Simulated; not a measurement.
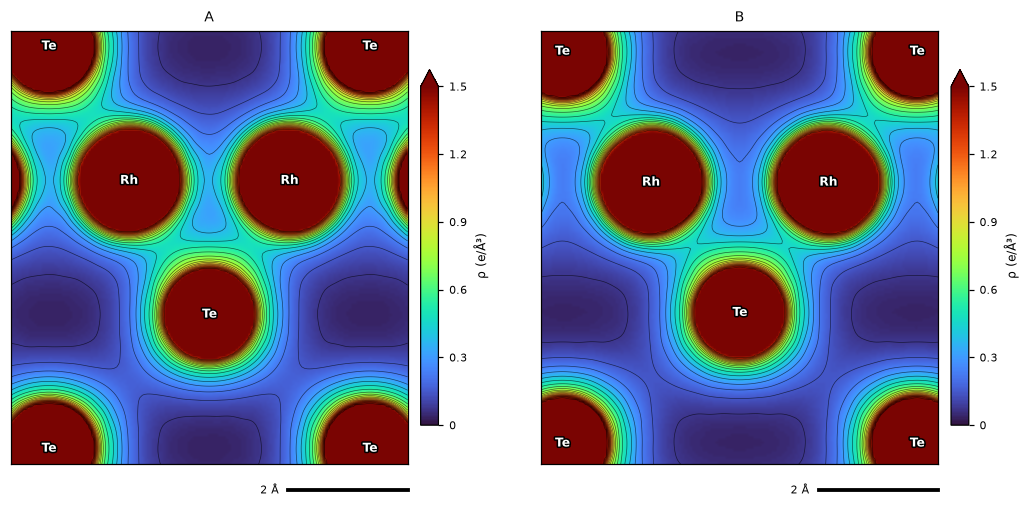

TeRh. The valence electron density of two cells that differ in size and shape, on the (110) plane of each (indices in the axes of the calculation cell), at one length scale and on one colour scale; one has 17.6 and the other 18.5 Å³ an atom.

Space group P6₃/mmc; computed without spin polarisation.

The calculation used an electronic-structure code, DFT r2SCAN, scalar-relativistic, plane waves, PAW.

In a PAW calculation such maps are meaningful between the atoms, not at the nuclei.

The larger cell:

```cif
data_structure
_symmetry_space_group_name_H-M 'P 1'
_symmetry_Int_Tables_number 1
_cell_length_a 3.7905
_cell_length_b 3.7905
_cell_length_c 5.9430
_cell_angle_alpha 90.000
_cell_angle_beta 90.000
_cell_angle_gamma 120.000
_cell_volume 73.95
loop_
_atom_site_label
_atom_site_type_symbol
_atom_site_fract_x
_atom_site_fract_y
_atom_site_fract_z
_atom_site_occupancy
Te1 Te 0.33333 0.66667 0.25000 1
Te2 Te 0.66667 0.33333 0.75000 1
Rh1 Rh 0.00000 0.00000 0.00000 1
Rh2 Rh 0.00000 0.00000 0.50000 1
```

The smaller cell: a = 3.890 Å, b = 3.890 Å, c = 5.377 Å, α = 90.00°, β = 90.00°, γ = 120.00°.

### Which is the denser cell? Describe the effect of the change.

Panel A is the smaller cell, by 5 % in volume. From the larger cell to the smaller, the shortest Te–Rh contact goes from 2.65 to 2.62 Å, and the density at its midpoint from 0.46 to 0.48 e/Å³; the pressure goes from 13 to 23 GPa.

Cost: of two timed runs behind this (r2SCAN single point; inputs of 4 atoms), the shorter took 42 s of wall time and the longer 43 s, on one thread of Arm Neoverse V1. Launch command: `dft run input.yaml --threads 1 --pin off --max-ram 2560MiB --backend cpu --events-out ev --progress --plain --runs-dir out`. The hosts were shared, so the times are rough. The program was a development build.
